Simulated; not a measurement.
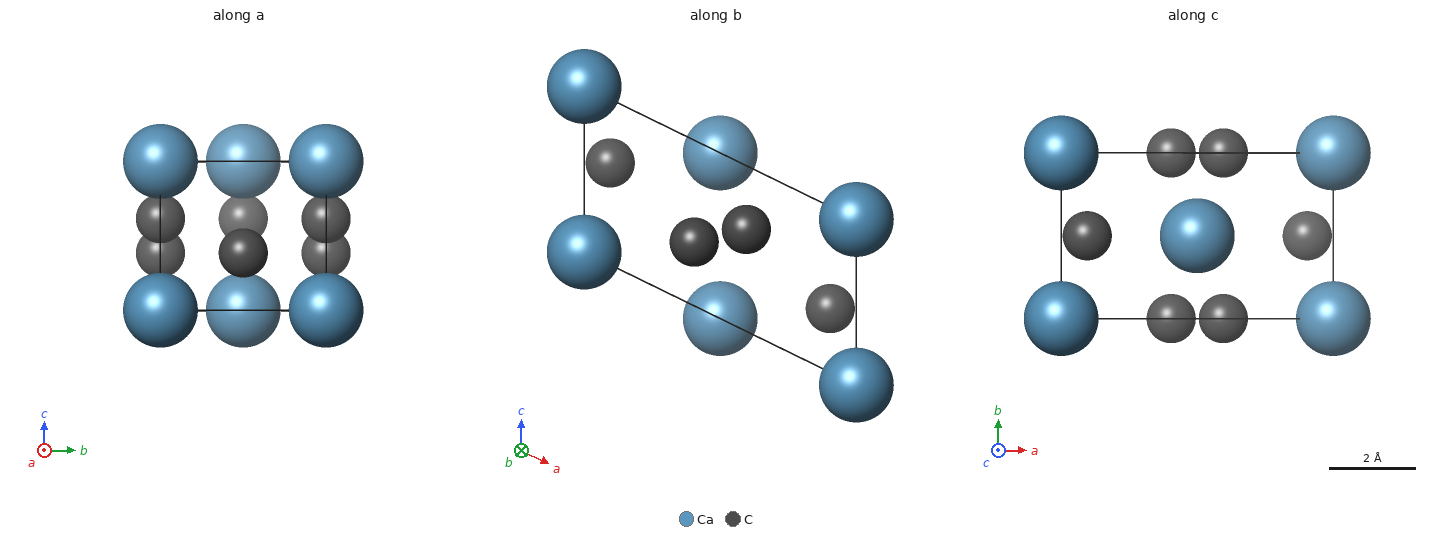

Shown here is a spheres-only view of the crystal, taken along the a axis, along the b axis and along the c axis. The conventional unit cell is outlined; an atom on or near a face, edge or corner is repeated at each equivalent position.

Cell parameters: a = 7.11 Å, b = 3.89 Å, c = 3.89 Å, α = 90.00°, β = 116.04°, γ = 90.00°.

The composition is CaC$_{2}$.

Give the crystal system and centring.

Answer. Base-centred monoclinic.

Give the space group.

Answer. C2/m (No. 12), with Ca on 2a and C on 4i.

The cell started as a structure listed in the Materials Project. Later steps of the study changed the cell or its atoms. It went into a calculation with the program.

Timing: the run behind this (6 atoms in its input, 2 SCF iterations) needed 28 s of wall time on one thread (processor not recorded). The program was a development build.
